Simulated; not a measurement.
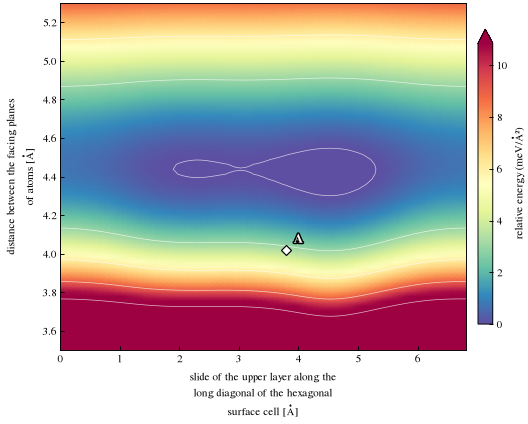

A bilayer of two Ba₂N sheets (1T type) (6 atoms in the cell). The upper layer of a bilayer is slid along a line and lifted, both layers rigid. First axis: slide of the upper layer along the long diagonal of the hexagonal surface cell, from Ba4 above Ba3. Second axis: distance between the facing planes of atoms. Grid: 9 × 6 points. Points are written as (first, second). Energies are in meV/Å², from the lowest grid point. The runs have no spin polarisation; a magnetic state may lie lower. All numbers below come from an electronic-structure code, DFT PBE+D3(BJ), scalar-relativistic, plane waves, PAW. Settings: cutoff 420 eV, k-mesh 9×9×1, gaussian smearing 0.1 eV, no spin polarisation.

The picture shows a smooth colour map with a few white contour lines, one colour for all values above the top of the scale, the point A. Between grid points the surface is interpolated.

> Which way does the force act at A, and how strong is it?

A, at (3.78 Å, 4.02 Å), is not a stationary point. The computed force is 0.77 meV/Å² for each Å towards larger values of the first coordinate and 18 meV/Å² for each Å towards larger values of the second coordinate.

Cost: a run of the calculation behind this (6 atoms in its input) took 15 min of wall time on one thread of Arm Neoverse V2. Command: `dft run input.yaml --threads 1 --pin off --max-ram 3072MiB --backend cpu --events-out ev --progress --plain --runs-dir out`. The host was shared with other jobs. The program was a development build.
